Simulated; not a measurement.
## Geometry relaxation of AlAs

- system: AlAs (Cc, 4 atoms in the cell)
- method: DFT PBE, scalar-relativistic, plane waves, PAW, no spin polarisation

The structure derives from a Materials Project entry. It belongs to a series of runs on one base structure; here: shear of c along a, cell held, atoms relaxed: +2.0 %. Figures and captions count atoms from 1; the log counts them from 0 in places.

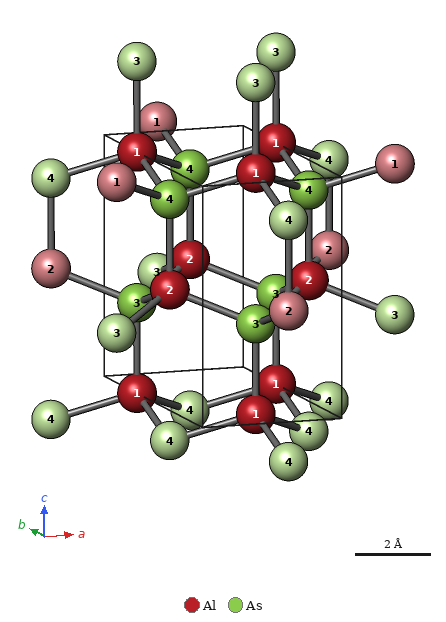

*The structure as given in the input (ball-and-stick view of the cell 2 times as large as that of the calculation, set on its symmetry axes, seen slightly off an axis; neighbours outside the cell are drawn fainter; atoms are numbered from 1 in the order of the input).*

### Summary

| quantity | value |
| --- | --- |
| outcome | converged |
| space group (tolerance 0.01 Å) | Cc (9) |
| electrons treated | 36 |
| free energy | −10789.2061 eV |
| Fermi energy | 6.944 eV |
| gap on the k-point mesh | 1.67 eV |
| pressure | 0.01 GPa |
| final volume | 93.95 Å³ |
| largest force (length of the vector) at the end | under 0.001 eV/Å |
| final cell | a = 4.042 Å, b = 4.042 Å, c = 6.642 Å, α = 90.57°, β = 88.85°, γ = 120.00° |
| hardware | 1 thread of Arm Neoverse V1, 24 GiB of memory available, shared host |
| wall time | 69 s |
| peak memory | 0.54 GiB |

### Notes

The program warns: the SCF threshold is looser than advised for the printed stress.

### Input file
```yaml
crystal:
  lattice:
    - [4.0416538549, 0.0, 0.0]
    - [-2.0208269274, 3.5001749116, 0.0]
    - [0.1328234306, 0.0, 6.6411715302]
  atoms:
    - { symbol: Al, position: [0.3327685215, 0.666641395, 0.0007143941] }
    - { symbol: Al, position: [0.6661271265, 0.333358605, 0.5007143941] }
    - { symbol: As, position: [0.3339016424, 0.6666989328, 0.3752856059] }
    - { symbol: As, position: [0.6672027096, 0.3333010672, 0.8752856059] }
basis:
  ecutwfc: 420
kpoints:
  mp_grid: { grid: [12, 12, 4] }
hamiltonian:
  xc: pbe
scf:
  occupations: { method: gaussian, width: 0.02 }
output:
  forces: true
  stress: true
  eigenvalues: true
relax:
  adjacent_minimum: "off"
  f_tol: 0.008
  max_steps: 40
```

Launched with:
```bash
dft run input.yaml --threads 1 --pin off --max-ram 2560MiB --backend cpu --events-out ev --progress --plain --runs-dir out
```

### Output
```
Warning: output.stress: scf.convergence.dr2_threshold = 6.4e-8 eV (the default of a walk held to its f_tol) is looser than the 4e-10 eV advised for a printed stress (1e-10 eV for each atom of the cell: 4). What an SCF threshold leaves in a stress goes as its square root, and in the free energy as the threshold itself, and one threshold admits the most on a small cell: of the crystals measured, under no hybrid functional and no lock of the moments, on runs that ended without the residual-converged pass, on stresses that held no estimate of that error, the worst erred by over 100 MPa in a component at 1e-7 eV an atom and by under 5 at 1e-10. Every solve of this run answers to scf.convergence.dr2_threshold, and the tensor of one is reported: a single SCF on the reported geometry and on this run's grids (its basis.xc_grid and basis.ecutrho_ratio typed), with scf.convergence.dr2_threshold at 4e-10 eV or tighter, prints it and tightens no other solve. Else set scf.convergence.dr2_threshold to 4e-10 eV or tighter. The threshold is an SCF's pass mark: one that does not reach it within its budget of iterations ends unconverged, or closes short of it on a stop that the run arms, and scf.convergence.dr2_threshold's page says what that costs each kind of run
Engine: dft, aarch64-unknown-linux-gnu
Pseudopotentials: kind: paw
Pseudopotential: Al, paw, valence charge 3, recommended cutoff 420 eV (normal), Al.paw
Pseudopotential: As, paw, valence charge 15, recommended cutoff 420 eV (normal), As.paw
Functional definition: PBE
  parameter kappa = 0.804
  parameter beta = 0.06672455060314922
  exchange = pbe_x(kappa = kappa, mu = beta*pi^2/3)
  correlation = pbe_c(beta = beta)
Crystal: 4 atoms, lattice volume = 93.949 Å³
Basis set: ecut = 420 eV, 1815 PW (Γ), exchange–correlation on 60×60×90 points (8 copies of the dense FFT grid, shifted against one another)
Bands: 22, of which v1, the nominal top of the filled ones, is band 18 counted from 1 (17 counted from 0)
Symmetry: 2 space group operations
Space group: Cc (ITA 9), of the structure as read, at distance tolerance 4.5e-5 Å
k-points: 164 of 576 (time reversal used)
Non-local potential: Al, projectors of the file, l = 0: 2, l = 1: 2, l = 2: 1
Non-local potential: As, projectors of the file, l = 0: 2, l = 1: 2, l = 2: 3, l = 3: 1
PAW form: soft (Blöchl's): semilocal exchange-correlation on the pseudo side does not see the compensation charge
PAW one-centre angular grid: Al, 110 points (default); XC on 64 Gauss nodes
PAW one-centre angular grid: As, 590 points (default); XC on 64 Gauss nodes
Initial density: superposition of atomic densities (neutral atoms: chi_scale 0, normalization atom), corrected by the library's trained network
Initial wavefunctions: pseudopotential atomic-orbital guess
Functional: x = pbe(κ = 0.804, μ = 0.2195149727645171), c = pbe(β = 0.06672455060314922)
SCF iter   1: F=—  HF=-10789.206861 eV  |F-HF|=—  |Δ(HF+E_count)|=         —  Δρ=1.44e-3  dr2=3.56e-3  ethr=1.77e-3  ⟨swp⟩=6.2  Hψ=17937  notcnv=0
preconditioner: auto → Resta (q_TF=auto, 2.325 Å⁻¹)  ε∞=4.5  [insulator: Δε(μ)=1.663 eV  Ē_g=8.250 eV  σ=0.020 eV  W_gap=1.00  n_scr=22 (ndim 8)  ℏωp=15.3 eV  f_vac=0.021  D(μ)=0.00/eV (n_scr^D=0)  ε∞_Penn≈4.5]
SCF iter   2: F=—  HF=-10789.205805 eV  |F-HF|=—  |Δ(HF+E_count)|=   1.06e-3  Δρ=7.67e-4  dr2=1.02e-3  ethr=9.88e-6  ⟨swp⟩=2.0  Hψ=5744  notcnv=0
SCF iter   3: F=—  HF=-10789.205805 eV  |F-HF|=—  |Δ(HF+E_count)|=   6.04e-7  Δρ=1.75e-4  dr2=3.86e-5  ethr=2.84e-6  ⟨swp⟩=2.0  Hψ=5565  notcnv=0
SCF iter   4: F=—  HF=-10789.205800 eV  |F-HF|=—  |Δ(HF+E_count)|=   5.22e-6  Δρ=8.46e-5  dr2=1.34e-5  ethr=1.07e-7  ⟨swp⟩=2.0  Hψ=6560  notcnv=0
SCF iter   5: F=—  HF=-10789.205801 eV  |F-HF|=—  |Δ(HF+E_count)|=   1.22e-6  Δρ=3.67e-5  dr2=2.48e-6  ethr=3.72e-8  ⟨swp⟩=2.5  Hψ=6283  notcnv=0
SCF iter   6: F=-10789.205802 eV  HF=-10789.205802 eV  |F-HF|=1.25e-7  |Δ(HF+E_count)|=   9.59e-7  Δρ=8.07e-6  dr2=9.38e-8  ethr=4.44e-9  ⟨swp⟩=5.1  Hψ=14532  notcnv=0
SCF 1 converged in 6 iterations: F = -10789.205802 eV  dr2 = 9.38e-8
  greatest PAW one-centre occupation: 0.999 electrons in one spin orbital (limit 2), on the As atom at site 2 (counted from 0), in its partial waves of l = 2
relax step   1: F+E_penalty+E_count = -10789.20580224 eV  Δ(F+E_penalty+E_count) = +0.000e0 eV  max|allowed force component| = 5.394e-2 eV/Å  Δτ_max = 0.0000 Å  (6 SCF iters, dr2 threshold 1.60e-6 eV, accepted)
Initial density: handed on by an earlier stage of this run
Initial wavefunctions: those handed on with the density
iter 1 solved again at ethr=6.03e-8 eV; its pass at ethr=3.10e-3 eV (dr2=2.17e-5 eV) is discarded
SCF iter   1: F=—  HF=-10789.206101 eV  |F-HF|=—  |Δ(HF+E_count)|=         —  Δρ=1.85e-4  dr2=2.27e-5  ethr=6.03e-8  ⟨swp⟩=2.0  Hψ=12506  notcnv=0
preconditioner: auto → Resta (q_TF=auto, 2.325 Å⁻¹)  ε∞=4.4  [insulator: Δε(μ)=1.674 eV  Ē_g=8.262 eV  σ=0.020 eV  W_gap=1.00  n_scr=22 (ndim 8)  ℏωp=15.3 eV  f_vac=0.021  D(μ)=0.00/eV (n_scr^D=0)  ε∞_Penn≈4.4]
SCF iter   2: F=—  HF=-10789.206131 eV  |F-HF|=—  |Δ(HF+E_count)|=   2.95e-5  Δρ=1.07e-4  dr2=8.20e-6  ethr=6.03e-8  ⟨swp⟩=1.0  Hψ=3608  notcnv=0
SCF iter   3: F=-10789.206131 eV  HF=-10789.206131 eV  |F-HF|=2.08e-8  |Δ(HF+E_count)|=   1.47e-7  Δρ=9.83e-6  dr2=1.08e-7  ethr=5.05e-10  ⟨swp⟩=3.3  Hψ=14685  notcnv=0
SCF 2 converged in 3 iterations: F = -10789.206131 eV  dr2 = 1.08e-7
relax step   2: F+E_penalty+E_count = -10789.20613072 eV  Δ(F+E_penalty+E_count) = -3.285e-4 eV  max|allowed force component| = 8.930e-3 eV/Å  Δτ_max = 0.0026 Å  (3 SCF iters, dr2 threshold 1.82e-7 eV, accepted)
SCF iter   1: F=—  HF=-10789.206110 eV  |F-HF|=—  |Δ(HF+E_count)|=         —  Δρ=3.96e-5  dr2=1.28e-6  ethr=2.67e-8  ⟨swp⟩=2.0  Hψ=8196  notcnv=0
preconditioner: auto → Resta (q_TF=auto, 2.325 Å⁻¹)  ε∞=4.4  [insulator: Δε(μ)=1.673 eV  Ē_g=8.262 eV  σ=0.020 eV  W_gap=1.00  n_scr=22 (ndim 8)  ℏωp=15.3 eV  f_vac=0.021  D(μ)=0.00/eV (n_scr^D=0)  ε∞_Penn≈4.4]
SCF iter   2: F=—  HF=-10789.206140 eV  |F-HF|=—  |Δ(HF+E_count)|=   3.05e-5  Δρ=2.40e-5  dr2=5.13e-7  ethr=3.54e-9  ⟨swp⟩=1.0  Hψ=4920  notcnv=0
SCF iter   3: F=-10789.206140 eV  HF=-10789.206140 eV  |F-HF|=1.37e-8  |Δ(HF+E_count)|=   6.40e-8  Δρ=3.00e-6  dr2=1.20e-8  ethr=1.78e-10  ⟨swp⟩=3.0  Hψ=12544  notcnv=0
SCF 3 converged in 3 iterations: F = -10789.206140 eV  dr2 = 1.20e-8
relax step   3: F+E_penalty+E_count = -10789.20614010 eV  Δ(F+E_penalty+E_count) = -9.382e-6 eV  max|allowed force component| = 3.333e-5 eV/Å  Δτ_max = 0.0006 Å  (3 SCF iters, accepted)
```

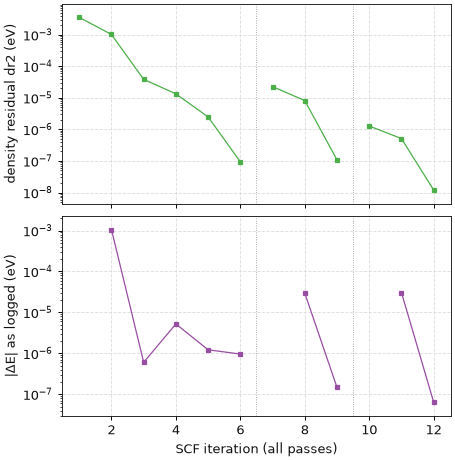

*Convergence of the self-consistent field: density residual dr2 and size of the energy change against the SCF iteration. The dotted lines part the SCF passes of the relaxation: geometry steps, rejected trials and re-solves on a re-selected basis.*

The passes take 6, 3 and 3 iterations.

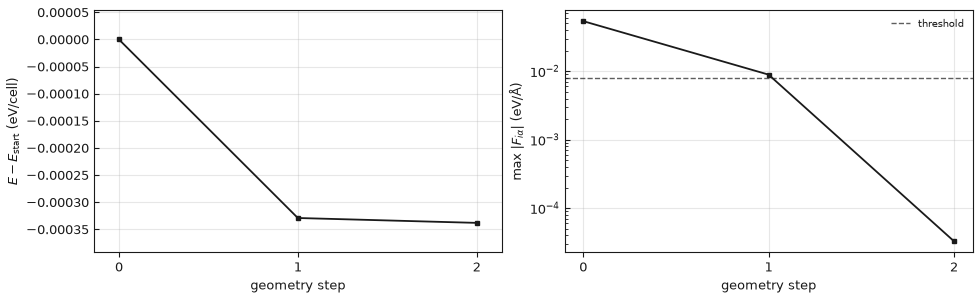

*Progress of the relaxation, step by step (the first geometry is step 0 here and step 1 in the log).*

The atoms keep their places (all moves are under 0.005 Å). The cell stays as it was. Distances before and after: Al1–As4 2.468 → 2.473 Å. The space group stays Cc (No. 9). After 2 geometry steps the energy has fallen by 0.3 meV per cell of the calculation. Largest force component: 0.054 eV/Å at the start, under 0.0001 eV/Å at the end. (Atoms are counted from 1 in the order of the input.)

```
SCF converged after 3 iterations
Free energy (F): -10789.206140 eV
Harris-Foulkes:  -10789.206140 eV  (|F-HF|=1.37e-8)
Internal energy: -10789.206140 eV  (E = F + TS)
E sigma→0 (E₀):  -10789.206140 eV
Fermi energy:    6.943952 eV
--- Per-component energies (eV) ---
  E_band       = -544.908791
  E_kinetic    = 251.618001
  E_local      = -4284.943518  (includes V_loc(G=0)·N_el)
  E_nonlocal   = -1320.109891
  E_hartree    = 2284.563099
  E_xc         = -237.308383
  E_vxc        = -215.714887  (∫ρ·V_xc dr)
  E_paw        = -4606.080591  (= ΣΔE_a)
  E_vpaw       = 455.109961  (= ΣTr[D̂ρ^β])
  E_aug_tail   = 0.000013  (compensation charges beyond the density's cutoff)
  E_ewald      = -2876.944871
  E_smearing   = -0.000000  (= −TS)
  E_closure    = -0.000000  (closes the sum)
  Σ components = -10789.206140   (vs F -10789.206140, Δ=0.00e0)
--- Forces (eV/Å), atoms counted from 1 ---
  atom   1  Al     0.00001243    -0.00001166     0.00001395
  atom   2  Al     0.00001243     0.00001166     0.00001395
  atom   3  As     0.00002723     0.00003333    -0.00001639
  atom   4  As     0.00002723    -0.00003333    -0.00001639
  max |Σ_I F_I| component: 7.93e-5 eV/Å
--- Stress (GPa, compression-positive) ---
       -0.015492       0.000000      -0.635045
        0.000000       0.015319       0.000000
       -0.635046       0.000000       0.028333
  P = ⅓ Tr σ = 0.0094 GPa (0.094 kbar)
--- Band table (eV; the first three rows and the last of 164) ---
  k-point 0: bands = ["-28.3813", "-28.3811", "-28.3800", "-28.3799", "-28.3775", "-28.3775", "-28.3710", "-28.3710", "-28.3689", "-28.3689", "-5.6920", "-4.3554", "0.5696", "5.1418", "5.1439", "5.9392", "6.0837", "6.1076", "7.7803", "7.8701", "10.0337", "10.0382"]
  k-point 1: bands = ["-28.3813", "-28.3811", "-28.3800", "-28.3799", "-28.3775", "-28.3775", "-28.3710", "-28.3710", "-28.3689", "-28.3689", "-5.5461", "-4.6271", "1.1696", "4.5343", "5.2563", "5.2579", "5.9167", "5.9174", "7.9811", "8.8392", "10.1715", "10.1761"]
  k-point 2: bands = ["-28.3812", "-28.3812", "-28.3799", "-28.3799", "-28.3775", "-28.3775", "-28.3710", "-28.3710", "-28.3689", "-28.3689", "-5.1429", "-5.1429", "2.6456", "2.6456", "5.5386", "5.5386", "5.5844", "5.5844", "8.5242", "8.5242", "10.5814", "10.5814"]
  k-point 163: bands = ["-28.3811", "-28.3805", "-28.3798", "-28.3794", "-28.3773", "-28.3772", "-28.3709", "-28.3708", "-28.3687", "-28.3686", "-4.3551", "-3.8774", "0.9315", "1.4154", "2.8955", "3.3941", "3.8646", "4.8508", "9.2999", "9.3813", "10.6552", "11.0551"]
--- Relaxed structure (3 steps of the walk, 3 accepted, 0 SCFs on fresh bases) ---
  F+E_penalty+E_count = -10789.20614010 eV   max|allowed force component| = 3.333e-5 eV/Å
  atoms:
    - { symbol: Al, position: [0.3319409950294882, 0.6665284059285108, 0.0007397917678473552] }
    - { symbol: Al, position: [0.6654125891009776, 0.3334715940714892, 0.5007397917678473] }
    - { symbol: As, position: [0.3347610368419396, 0.6668756578143449, 0.3752602082321526] }
    - { symbol: As, position: [0.6678853790275947, 0.333124342185655, 0.8752602082321526] }
```

### Trajectory as extended XYZ (Å, eV, eV/Å), 3 frames, from step=1 to step=3
```
4
Lattice="4.0417 0.0000 0.0000 -2.0208 3.5002 0.0000 0.1328 0.0000 6.6412" Properties=species:S:1:pos:R:3:forces:R:3 step=1 energy=-10789.20580
Al   -0.0021    2.3334    0.0047   -0.0539   0.0022   0.0031
Al    2.0851    1.1668    3.3253   -0.0539  -0.0022   0.0031
As    0.0521    2.3336    2.4923    0.0539   0.0031  -0.0031
As    2.1393    1.1666    5.8129    0.0539  -0.0031  -0.0031
4
Lattice="4.0417 0.0000 0.0000 -2.0208 3.5002 0.0000 0.1328 0.0000 6.6412" Properties=species:S:1:pos:R:3:forces:R:3 step=2 energy=-10789.20613
Al   -0.0047    2.3331    0.0049   -0.0089   0.0006   0.0004
Al    2.0825    1.1671    3.3255   -0.0089  -0.0006   0.0004
As    0.0547    2.3340    2.4922    0.0090   0.0009  -0.0004
As    2.1419    1.1662    5.8128    0.0090  -0.0009  -0.0004
4
Lattice="4.0417 0.0000 0.0000 -2.0208 3.5002 0.0000 0.1328 0.0000 6.6412" Properties=species:S:1:pos:R:3:forces:R:3 step=3 energy=-10789.20614
Al   -0.0053    2.3330    0.0049    0.0000   0.0000   0.0000
Al    2.0820    1.1672    3.3255    0.0000   0.0000   0.0000
As    0.0552    2.3342    2.4922    0.0000   0.0000   0.0000
As    2.1424    1.1660    5.8128    0.0000   0.0000   0.0000
```

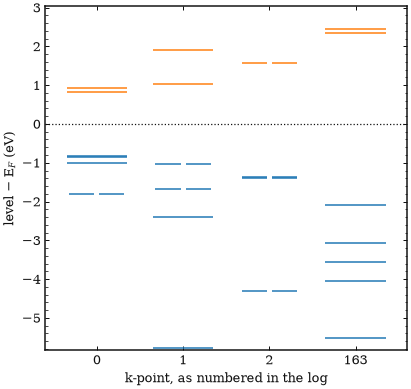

*Kohn–Sham levels near the Fermi level (dotted) at the few k-points that the log prints; levels within 0.02 eV of each other stand side by side.*

Among these points the highest filled and lowest empty levels are 1.67 eV apart, which is the gap on the mesh.
